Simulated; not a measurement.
# LiAu: trial inputs

The task: vary one input for LiAu at random, run each variation, and where one fails, undo its changes one group at a time.

Computed with an electronic-structure code (DFT PBE, scalar-relativistic, plane waves, PAW for the reference; the trials change it, as their inputs show, unless a step's input says otherwise).

13 further runs of the same task are left out: 5 that didn't finish, 8 set aside as unsound or not needed.

### Step 1. The system as given

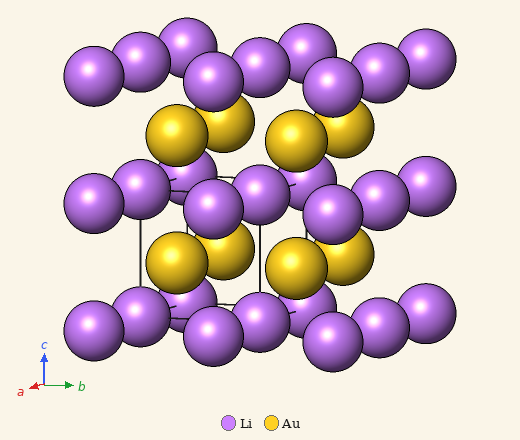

The starting structure, seen slightly off an axis (lithium purple, gold amber). 2×2×2 cells are drawn. Atoms on the faces are drawn again on the opposite ones.

Coordinates:

```cif
data_structure
_symmetry_space_group_name_H-M 'P 1'
_symmetry_Int_Tables_number 1
_cell_length_a 3.0839
_cell_length_b 3.0839
_cell_length_c 3.0839
_cell_angle_alpha 90.000
_cell_angle_beta 90.000
_cell_angle_gamma 90.000
_cell_volume 29.33
loop_
_atom_site_label
_atom_site_type_symbol
_atom_site_fract_x
_atom_site_fract_y
_atom_site_fract_z
_atom_site_occupancy
Li1 Li 0.00000 0.00000 0.00000 1
Au1 Au 0.50000 0.50000 0.50000 1
```

Source of the structure: the Materials Project (structure only). It is taken as it stands there.

### Step 2. The reference input

File input.yaml:

```yaml
crystal:
  lattice:
    - [3.08394824, 0.0, 0.0]
    - [0.0, 3.08394824, 0.0]
    - [0.0, 0.0, 3.08394824]
  atoms:
    - { symbol: Li, position: [0.0, 0.0, 0.0] }
    - { symbol: Au, position: [0.5, 0.5, 0.5] }
basis:
  ecutwfc: 420
kpoints:
  mp_grid: { grid: [6, 6, 6] }
hamiltonian:
  xc: pbe
scf:
  occupations: { method: gaussian, width: 0.1 }
output:
  forces: true
  stress: true
  eigenvalues: true
```

Its results, from an earlier run: -6677.5281 eV/atom at zero smearing, pressure 3.88 GPa, largest force 0.000 eV/Å, no gap on the mesh, in 6 SCF cycles and 1.8 s.

The inputs are trials, many of them unsound on purpose. Their numbers show the effect of the settings and aren't properties of the material. Energies are extrapolated to zero smearing. Many trials also carry a cap on SCF cycles, which stays when other changes are undone.

### Step 3. Trial 1

input.yaml: that of step 2 with these lines changed.

```diff
@@ -9,3 +9,3 @@
 basis:
-  ecutwfc: 420
+  ecutwfc: 400
 kpoints:
```

On the command line:

```bash
$ dft run input.yaml --threads 1 --pin off --max-ram 1331MiB --backend cpu --events-out ev --progress --plain --runs-dir out
```

The program printed, cut to the lines that bear on the results:

```text
Warning: basis.ecutwfc = 400 eV is below the records' recommended 420 eV, and the density's cutoff is lower with it unless basis.ecutrho_ratio is high enough to keep the records' density cutoff: compare with a run at a higher cutoff
Warning: RAYON_NUM_THREADS=1 ignored (pool sized by the plan → 1); use --threads N
[...]
Pseudopotentials: kind: paw
Pseudopotential: Li, paw, valence charge 3, recommended cutoff 420 eV (normal), Li.paw
Pseudopotential: Au, paw, valence charge 19, recommended cutoff 420 eV (normal), Au.paw
Functional definition: PBE
[...]
Crystal: 2 atoms, lattice volume = 29.331 Å³
Basis set: ecut = 400 eV, 515 PW (Γ), exchange–correlation on 48×48×48 points (8 copies of the dense FFT grid, shifted against one another)
Bands: 15, of which v1, the nominal top of the filled ones, is band 11 counted from 1 (10 counted from 0)
Symmetry: 48 space group operations
Space group: Pm-3m (ITA 221), of the structure as read, at distance tolerance 3.1e-5 Å
k-points: 20 of 216
[...]
SCF iter   1: F=—  HF=-13355.059037 eV  |F-HF|=—  |Δ(HF+E_count)|=         —  Δρ=2.89e-3  dr2=2.79e-3  ethr=1.77e-3  ⟨swp⟩=4.7  Hψ=1365  notcnv=0
[...]
SCF iter   6: F=-13355.058693 eV  HF=-13355.058693 eV  |F-HF|=9.09e-12  |Δ(HF+E_count)|=  7.57e-10  Δρ=3.66e-7  dr2=3.04e-11  ethr=1.02e-11  ⟨swp⟩=2.5  Hψ=886  notcnv=0
[...]
SCF converged after 6 iterations
Free energy (F): -13355.058693 eV
[...]
E sigma→0 (E₀):  -13355.055902 eV
Entropy (-TS):   -0.005583 eV (-2.791 meV/atom)
Fermi energy:    12.720158 eV
[...]
--- Forces (eV/Å), atoms counted from 1 ---
  atom   1  Li    -0.00000000     0.00000000     0.00000000
  atom   2  Au     0.00000000     0.00000000    -0.00000000
[...]
--- Stress (GPa, compression-positive) ---
        3.877634      -0.000000      -0.000000
       -0.000000       3.877634       0.000000
       -0.000000       0.000000       3.877634
  P = ⅓ Tr σ = 3.8776 GPa (38.776 kbar)
--- Band table (eV; the first three rows and the last of 20) ---
  k-point 0: bands = ["-92.3559", "-43.7734", "-43.7734", "-43.7734", "-32.4758", "5.4293", "7.6580", "7.6580", "9.9990", "9.9990", "9.9990", "20.0899", "20.0899", "20.0899", "26.6028"]
[...]
```

Wall time 1.9 s (1 thread of an x86-64 CPU, shared host); peak memory 0.29 GiB.

The run converges in 6 SCF iterations on 20 irreducible k-points: energy 0.19 meV per atom above the reference, pressure 3.88 GPa, no gap on the mesh. It warns that the cutoff lies under the recommended one.

### Step 4. Trial 2

input.yaml: that of step 2 with these lines changed.

```diff
@@ -15,3 +15,3 @@
 scf:
-  occupations: { method: gaussian, width: 0.1 }
+  occupations: { method: fermi_dirac }
 output:
```

On the command line:

```bash
$ dft run input.yaml --threads 1 --pin off --max-ram 1331MiB --backend cpu --events-out ev --progress --plain --runs-dir out
```

The program printed, cut to the lines that bear on the results:

```text
[...]
SCF converged after 6 iterations
Free energy (F): -13355.069601 eV
[...]
E sigma→0 (E₀):  -13355.058874 eV
Entropy (-TS):   -0.021454 eV (-10.727 meV/atom)
Fermi energy:    12.742241 eV
[...]
--- Forces (eV/Å), atoms counted from 1 ---
  atom   1  Li     0.00000000     0.00000000     0.00000000
  atom   2  Au     0.00000000     0.00000000    -0.00000000
[...]
--- Stress (GPa, compression-positive) ---
        3.629986      -0.000000       0.000000
       -0.000000       3.629986       0.000000
        0.000000       0.000000       3.629986
  P = ⅓ Tr σ = 3.6300 GPa (36.300 kbar)
--- Band table (eV; the first three rows and the last of 20) ---
  k-point 0: bands = ["-92.3759", "-43.7917", "-43.7917", "-43.7917", "-32.4656", "5.4264", "7.6461", "7.6461", "9.9856", "9.9856", "9.9856", "20.0897", "20.0897", "20.0897", "26.5992"]
[...]
```

Run time: 2 s. Hardware: 1 thread of an x86-64 CPU, shared host; peak memory 0.29 GiB.

The run converges in 6 SCF iterations on 20 irreducible k-points: energy 1.30 meV per atom below the reference, pressure 3.63 GPa, no gap on the mesh.

### Step 5. Trial 3

input.yaml: that of step 2 with these lines changed.

```diff
@@ -9,3 +9,3 @@
 basis:
-  ecutwfc: 420
+  ecutwfc: "23 Ha"
 kpoints:
@@ -13,5 +13,6 @@
 hamiltonian:
-  xc: pbe
+  xc: mbj
 scf:
   occupations: { method: gaussian, width: 0.1 }
+  max_iter: 88
 output:
```

On the command line:

```bash
$ dft run input.yaml --threads 1 --pin off --max-ram 1331MiB --backend cpu --events-out ev --progress --plain --runs-dir out
```

The program printed:

```text
Error: YAML parse error: error: line 14 column 7: hamiltonian.xc: unknown variant `mbj`, expected one of `lda`, `lda-pw`, `pw92`, `pbe`, `pbesol`, `rpbe`, `revpbe`, `blyp`, `pbe0`, `revpbe0`, `b3lyp`, `b3lyp5`, `hse06`, `wpbeh`, `hiss`, `lc_wpbe`, `cam_b3lyp`, `hf`, `r2scan`, `r2scanh`, `r2scan0`, `r2scan50`
  --> <input>:14:7
   |
12 |   mp_grid: { grid: [6, 6, 6] }
13 | hamiltonian:
14 |   xc: mbj
   |       ^ hamiltonian.xc: unknown variant `mbj`, expected one of `lda`, `lda-pw`, `pw92`, `pbe`, `pbesol`, `rpbe`, `revpbe`, `blyp`, `pbe0`, `revpbe0`, `b3lyp`, `b3lyp5`, `hse06`, `wpbeh`, `hiss`, `lc_wpbe`, `cam_b3lyp`, `hf`, `r2scan`, `r2scanh`, `r2scan0`, `r2scan50`
15 | scf:
16 |   occupations: { method: gaussian, width: 0.1 }
   |
```

It took 0.03 s on 1 thread, shared host; peak memory 0.05 GiB.

The program refuses the input.

### Step 6. Trial 3, with the functional set back

input.yaml: that of step 5 with these lines changed.

```diff
@@ -13,3 +13,3 @@
 hamiltonian:
-  xc: mbj
+  xc: pbe
 scf:
```

On the command line:

```bash
$ dft run input.yaml --threads 1 --pin off --max-ram 1331MiB --backend cpu --events-out ev --progress --plain --runs-dir out
```

The program printed, cut to the lines that bear on the results:

```text
Warning: RAYON_NUM_THREADS=1 ignored (pool sized by the plan → 1); use --threads N
[...]
Pseudopotentials: kind: paw
Pseudopotential: Li, paw, valence charge 3, recommended cutoff 420 eV (normal), Li.paw
Pseudopotential: Au, paw, valence charge 19, recommended cutoff 420 eV (normal), Au.paw
Functional definition: PBE
[...]
Crystal: 2 atoms, lattice volume = 29.331 Å³
Basis set: ecut = 625.861883657724 eV, 1021 PW (Γ), exchange–correlation on 54×54×54 points (8 copies of the dense FFT grid, shifted against one another)
Bands: 15, of which v1, the nominal top of the filled ones, is band 11 counted from 1 (10 counted from 0)
Symmetry: 48 space group operations
Space group: Pm-3m (ITA 221), of the structure as read, at distance tolerance 3.1e-5 Å
k-points: 20 of 216
[...]
SCF iter   1: F=—  HF=-13355.061194 eV  |F-HF|=—  |Δ(HF+E_count)|=         —  Δρ=2.89e-3  dr2=2.71e-3  ethr=1.77e-3  ⟨swp⟩=4.8  Hψ=1377  notcnv=0
[...]
SCF iter   6: F=-13355.060825 eV  HF=-13355.060825 eV  |F-HF|=6.37e-11  |Δ(HF+E_count)|=  3.51e-10  Δρ=5.37e-7  dr2=8.40e-11  ethr=1.98e-11  ⟨swp⟩=2.6  Hψ=954  notcnv=0
[...]
SCF converged after 6 iterations
Free energy (F): -13355.060825 eV
[...]
E sigma→0 (E₀):  -13355.058033 eV
Entropy (-TS):   -0.005583 eV (-2.791 meV/atom)
Fermi energy:    12.719612 eV
[...]
--- Forces (eV/Å), atoms counted from 1 ---
  atom   1  Li    -0.00000000     0.00000000     0.00000000
  atom   2  Au     0.00000000    -0.00000000     0.00000000
[...]
--- Stress (GPa, compression-positive) ---
        3.879704       0.000000      -0.000000
       -0.000000       3.879704       0.000000
        0.000000       0.000000       3.879704
  P = ⅓ Tr σ = 3.8797 GPa (38.797 kbar)
--- Band table (eV; the first three rows and the last of 20) ---
  k-point 0: bands = ["-92.3609", "-43.7758", "-43.7758", "-43.7758", "-32.4770", "5.4290", "7.6580", "7.6580", "9.9989", "9.9989", "9.9989", "20.0890", "20.0890", "20.0890", "26.6023"]
[...]
```

Run time: 2.4 s. Hardware: 1 thread of an x86-64 CPU, shared host; peak memory 0.31 GiB.

The run converges in 6 SCF iterations on 20 irreducible k-points: energy 0.88 meV per atom below the reference, pressure 3.88 GPa, no gap on the mesh.

### Step 7. Trial 4

input.yaml: that of step 2 with these lines changed.

```diff
@@ -16,5 +16,7 @@
   occupations: { method: gaussian, width: 0.1 }
+  max_iter: 66
 output:
-  forces: true
+  forces: false
   stress: true
   eigenvalues: true
+accuracy: accurate
```

On the command line:

```bash
$ dft run input.yaml --threads 1 --pin off --max-ram 1331MiB --backend cpu --events-out ev --progress --plain --runs-dir out
```

The program printed:

```text
Error: YAML parse error: error: line 22 column 1: unknown variant `accurate`, expected one of low, medium, high
  --> <input>:22:1
   |
20 |   stress: true
21 |   eigenvalues: true
22 | accuracy: accurate
   | ^ unknown variant `accurate`, expected one of low, medium, high
```

It took 0.04 s on 1 thread, shared host; peak memory 0.05 GiB.

The program refuses the input.

### Step 8. Trial 4, with the grid and accuracy keys set back

input.yaml: that of step 7 with these lines changed.

```diff
@@ -21,2 +21 @@
   eigenvalues: true
-accuracy: accurate
```

On the command line:

```bash
$ dft run input.yaml --threads 1 --pin off --max-ram 1331MiB --backend cpu --events-out ev --progress --plain --runs-dir out
```

The program printed, cut to the lines that bear on the results:

```text
Warning: RAYON_NUM_THREADS=1 ignored (pool sized by the plan → 1); use --threads N
[...]
Pseudopotentials: kind: paw
Pseudopotential: Li, paw, valence charge 3, recommended cutoff 420 eV (normal), Li.paw
Pseudopotential: Au, paw, valence charge 19, recommended cutoff 420 eV (normal), Au.paw
Functional definition: PBE
[...]
Crystal: 2 atoms, lattice volume = 29.331 Å³
Basis set: ecut = 420 eV, 587 PW (Γ)
Bands: 15, of which v1, the nominal top of the filled ones, is band 11 counted from 1 (10 counted from 0)
Symmetry: 48 space group operations
Space group: Pm-3m (ITA 221), of the structure as read, at distance tolerance 3.1e-5 Å
k-points: 20 of 216
[...]
SCF iter   1: F=—  HF=-13355.059424 eV  |F-HF|=—  |Δ(HF+E_count)|=         —  Δρ=2.88e-3  dr2=2.76e-3  ethr=1.77e-3  ⟨swp⟩=4.7  Hψ=1368  notcnv=0
[...]
SCF iter   6: F=-13355.059067 eV  HF=-13355.059067 eV  |F-HF|=2.55e-11  |Δ(HF+E_count)|=  5.15e-10  Δρ=3.97e-7  dr2=3.96e-11  ethr=1.22e-11  ⟨swp⟩=2.6  Hψ=911  notcnv=0
[...]
SCF converged after 6 iterations
Free energy (F): -13355.059067 eV
[...]
E sigma→0 (E₀):  -13355.056275 eV
Entropy (-TS):   -0.005582 eV (-2.791 meV/atom)
Fermi energy:    12.720002 eV
[...]
--- Stress (GPa, compression-positive) ---
        3.875249      -0.000000       0.000000
       -0.000000       3.875249       0.000000
        0.000000       0.000000       3.875249
  P = ⅓ Tr σ = 3.8752 GPa (38.752 kbar)
--- Band table (eV; the first three rows and the last of 20) ---
  k-point 0: bands = ["-92.3573", "-43.7741", "-43.7741", "-43.7741", "-32.4760", "5.4292", "7.6579", "7.6579", "9.9989", "9.9989", "9.9989", "20.0896", "20.0896", "20.0896", "26.6025"]
[...]
```

It took 1.7 s on 1 thread of an x86-64 CPU, shared host; peak memory 0.28 GiB.

The run converges in 6 SCF iterations on 20 irreducible k-points: the reference's energy to 0.01 meV per atom, pressure 3.88 GPa, no gap on the mesh.

[end of part 1 of 2]
